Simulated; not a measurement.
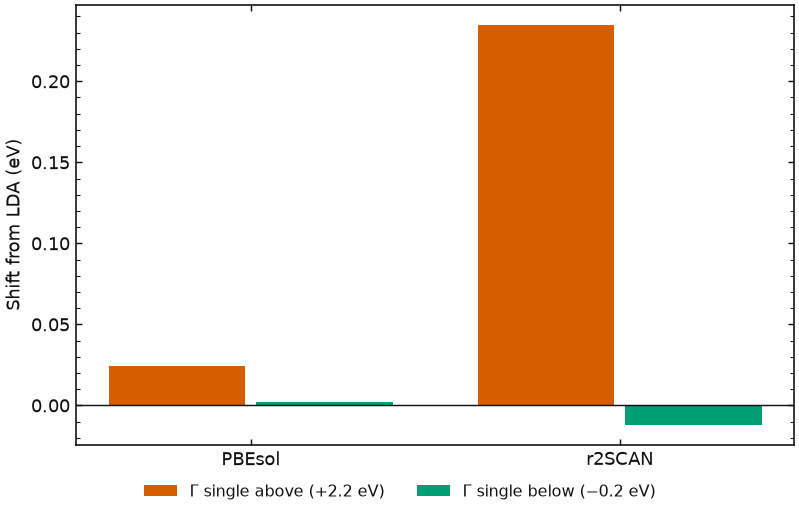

Levels near the Fermi level of NbPd₂, space group Immm, 3 atoms in the primitive cell (a = 4.87 Å, b = 4.87 Å, c = 4.87 Å, α = 146.15°, β = 132.21°, γ = 59.84°), a metal, by three methods on one cell, as shifts from LDA. Each level is counted from the Fermi level of its run and named by k point, degeneracy (spin aside) and side; the legend gives its LDA energy. The cell is at −11 GPa in LDA.

Question: Which method departs most from LDA, and how?

Answer: r2SCAN: it moves Γ single above by +0.23 eV and Γ single below by −0.01 eV. At these levels the other method stays within 0.02 eV of LDA.

```
method  Γ single above (eV)  Γ single below (eV)
   LDA                 2.24                −0.20
PBEsol                 2.26                −0.20
r2SCAN                 2.48                −0.22
```

Settings. LDA: all-electron LAPW, 11×11×11 k mesh, Fermi-Dirac smearing of 0.05 eV. PBEsol: all-electron LAPW, 11×11×11 k mesh, Fermi-Dirac smearing of 0.05 eV. r2SCAN: all-electron LAPW, 11×11×11 k mesh, Fermi-Dirac smearing of 0.05 eV. No run carries moments or holds spin-orbit coupling.

The k mesh is thin for a metal, so its Fermi level is uncertain. The cell comes from a database of computed structures, and whether it is the stable form of this composition wasn't checked. The Fermi levels are those of this mesh and smearing.

Wall-clock times with 3 atoms in the input: LDA band structure, 52 s; PBEsol band structure, 55 s; r2SCAN band structure, 55 s. They ran on 2 threads of Arm Neoverse V2. Launch command: `dft run input.yaml --threads 2 --pin off --max-ram 8192MiB --backend cpu --events-out ev --progress --plain --runs-dir out`. The times give a sense of scale, and aren't a controlled comparison. The hosts were shared, and the program was a development build.
